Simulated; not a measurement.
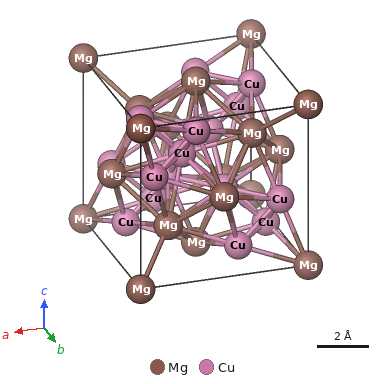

Shown here is a ball-and-stick view of the crystal, taken from a general direction. Atoms at the boundary of the conventional unit cell (the box) are drawn once for each face, edge or corner they touch. Cell: a = 7.021 Å, b = 7.021 Å, c = 7.021 Å, α = 90.00°, β = 90.00°, γ = 90.00°.

In words:

Formula: MgCu$_{2}$. Space group Fd-3m (No. 227), lattice face-centred cubic. The prototype is cubic Laves phase (C15, MgCu₂ type). The cell comprises 8 formula units: 8 Mg, 16 Cu. Mg is linked to twelve Cu and four Mg (about 2.9 Å to Cu, 3.0 Å to Mg). Every Cu atom has six Mg and six Cu (about 2.9 Å to Mg, 2.5 Å to Cu) as neighbours. The bonds build a three-dimensional framework.

The initial geometry was a structure as deposited in the Crystallography Open Database. Earlier steps of the study may have refined or changed the cell and positions. It went into a calculation with the program.

Time and hardware: the PBE single point behind this (6 atoms in its input) took 3.1 s of wall time on one thread of Arm Neoverse V1, with a peak memory of 0.34 GiB. The host was shared with other jobs. The program was a development build.
